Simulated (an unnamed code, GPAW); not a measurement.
Misses of the computed equilibrium volume against measured values for 7 crystals, in order of the measured value (5.91 to 22.58 Å³/atom). Calculated with the unnamed code, GPAW for static lattices; spin-orbit coupling is off unless named.

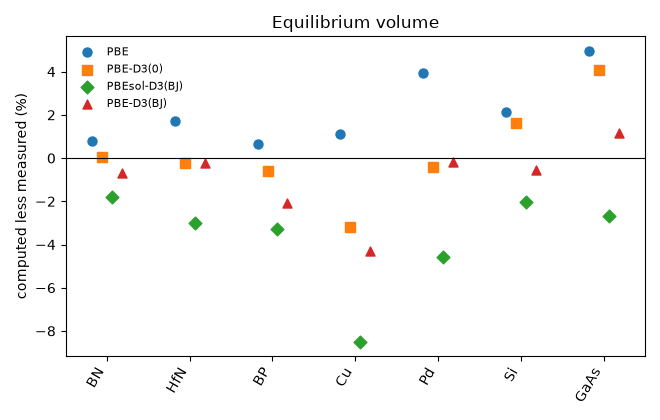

**Read the plot: how do the levels err?**

PBE-D3(BJ) lies closest. Mean absolute errors: PBE-D3(BJ) 1.3, PBE-D3(0) 1.5, PBE 2.2, PBEsol-D3(BJ) 3.7 %; mean signed errors: PBE +2.2, PBE-D3(0) +0.2, PBEsol-D3(BJ) -3.7, PBE-D3(BJ) -1.0. The worst miss is PBEsol-D3(BJ) on Cu (-8.5). Measured values are compiled from printed reference works.
